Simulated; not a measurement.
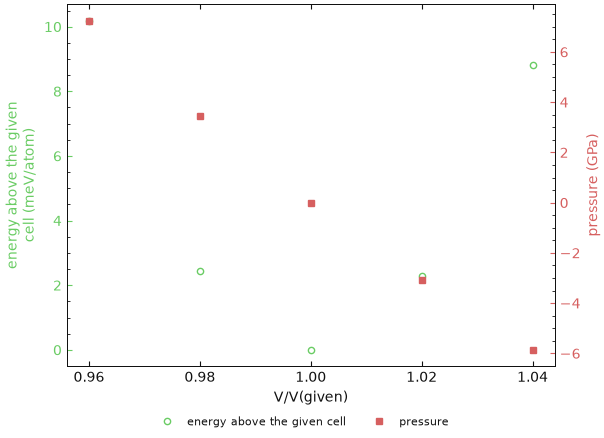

Energy above the given cell and pressure against V/V(given) for CrAgO₂, space group R-3m (No. 166).

V(given) is 11.69 Å³/atom.

The energy above the given cell is 10.19 meV/atom at V/V(given) 0.96 and 8.82 meV/atom at 1.04; the lowest computed point is at V/V(given) 1.00 (0.00 meV/atom), and no other minimum shows among the points. The pressure falls from 7.25 GPa at V/V(given) 0.96 to −5.86 GPa at 1.04, and changes sign near 1.00. The bulk modulus is 162 GPa. The bulk modulus pressure slope is 4.6. The gap on the k mesh is 1.62 eV.

Calculation: plane-wave density functional theory, PAW datasets, Gaussian smearing 0.05 eV: equation of state, the given zero-pressure cell scaled in volume with shape and atoms relaxed (as far as symmetry leaves them free). Level: PBEsol with D3(BJ), collinear spin. Hubbard U_eff: Cr 3.7 eV. The state reached is ferromagnetic.

exact exchange fraction 0; fraction rule fixed; exchange screening 0 1/Å; wave cutoff 420 eV; k mesh 10×10×10.

Cell as given: a = 6.337 Å, b = 6.337 Å, c = 6.337 Å, α = 27.15°, β = 27.15°, γ = 27.15°; 4 atoms.

Note: state of the open shells carried from another run.

Run times: 5 of the runs behind this (inputs of 4 atoms) took 14 to 33 s of wall time each (median 31 s), on 4 threads of Arm Neoverse V1. Launch command: `dft run input.yaml --threads 4 --pin off --max-ram 8192MiB --backend cpu --events-out ev --progress --plain --runs-dir out`. The hosts were shared with other jobs. The program was a development build.
